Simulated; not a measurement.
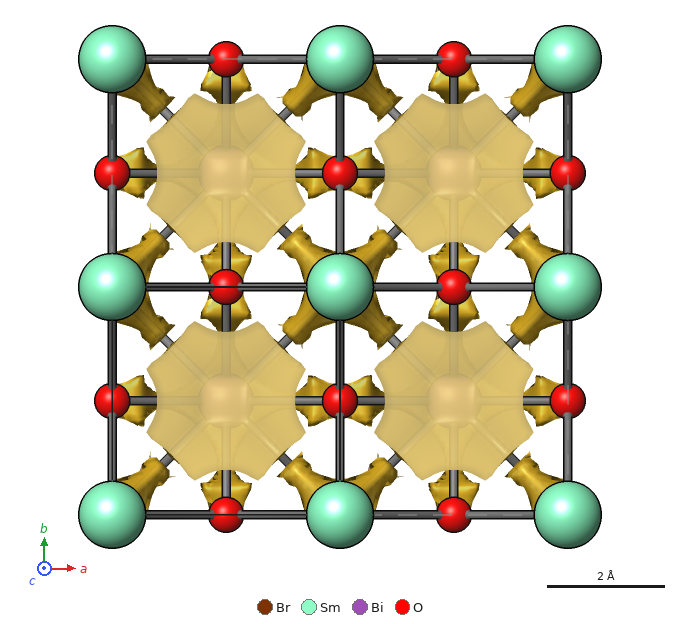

The yellow surface encloses the points that the centre of a probe sphere of radius 0.35 Å can occupy in SmBi2BrO4 in space group P4/mmm, computed on a grid of about 0.11 Å (2×2×1 cells shown, view along the c axis; pale faces close the region where the box cuts it).

Hard-sphere model; Shannon crystal radii (six-coordinate where tabulated): Br 1.82 Å, Sm 1.10 Å, Bi 1.17 Å, O 1.26 Å.

Source of the atomic positions: the input geometry of an electronic-structure calculation (not necessarily at equilibrium).

Space group P4/mmm (No. 123). a = 3.908 Å, b = 3.908 Å, c = 9.194 Å, α = 90.00°, β = 90.00°, γ = 90.00°
```tsv
atom	site	symmetry	x	y	z
Br	1b	4/mmm	0.0000	0.0000	0.5000
Sm	1a	4/mmm	0.0000	0.0000	0.0000
Bi	2h	4mm	0.5000	0.5000	0.7256
O	4i	2mm.	0.5000	0.0000	0.8410
```

Do these regions connect?

Answer. Where they connect, they form a two-dimensional network in layers parallel to (001).

What share of the cell can the probe's centre reach?

Answer. About 9.1 % of the volume (13 Å³ of 140.4 Å³).

Give the largest included and the largest free sphere.

Answer. The largest sphere that fits anywhere has a diameter of 2.36 Å; the largest that can travel through the crystal, about 1.0 Å.

How does the connectivity change as the probe shrinks?

Answer. Below a radius of about 0.48 Å the space forms a two-dimensional network in layers parallel to (001). Below a radius of about 0.27 Å the space forms a three-dimensional network. These are grid estimates, good to about 0.05 Å.

Timing: the calculation behind this (8 atoms in its input) needed 21 s (wall time) on 2 threads (processor not recorded). The program was a development build.
